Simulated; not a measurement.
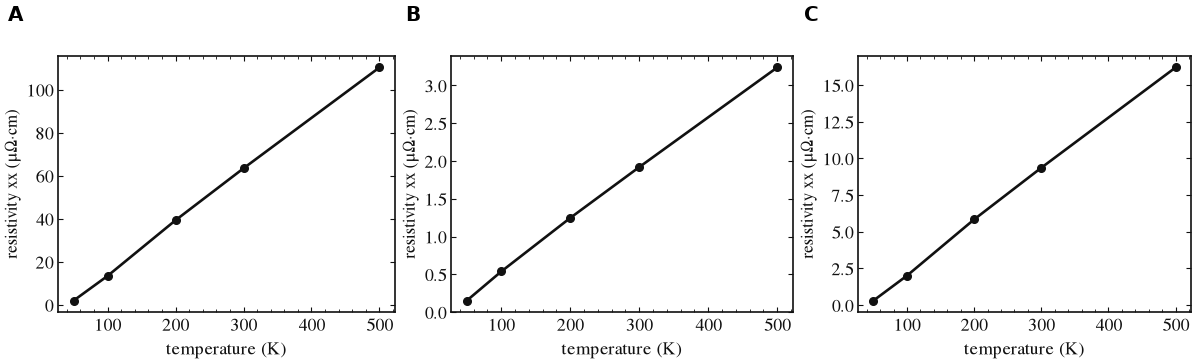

Each panel shows the resistivity xx against temperature for one of these solids: Ag, Fm-3m (No. 225), 17.8 Å³/atom; NbPd₂, Immm (No. 71), 15.9 Å³/atom; Sc, P6_3/mmc (No. 194), 24.6 Å³/atom.

Computed with an electronic-structure code: plane-wave density functional theory, PAW datasets, Methfessel-Paxton smearing 0.2 eV: resistivity and Hall coefficient from the Boltzmann equation with scattering by harmonic phonons alone, displaced supercell. Level: PBE, no spin polarisation.

Q: Which panel belongs to which solid?

A: A is Sc (resistivity xx from 2 μΩ·cm to 110 μΩ·cm); B is Ag (resistivity xx from 0.151 μΩ·cm to 3.238 μΩ·cm); C is NbPd₂ (resistivity xx from 0.3 μΩ·cm to 16.2 μΩ·cm).

For Ag, limits of the calculation: not converged in the fine mesh; small supercell, couplings not converged in it.

For NbPd₂, limits of the calculation: not converged in the fine mesh; small supercell, couplings not converged in it.

For Sc, limits of the calculation: not converged in the fine mesh; small supercell, couplings not converged in it.

Time and hardware: 3 timed runs behind this (PBE phonon) took 84 s to 23 min of wall time each, on 8 threads of various AMD EPYC and Arm Neoverse processors. Launch command: `dft run input.yaml --threads 8 --pin off --max-ram 15360MiB --backend cpu --events-out ev --progress --plain --runs-dir out`. The hosts were shared, and the program was a development build.
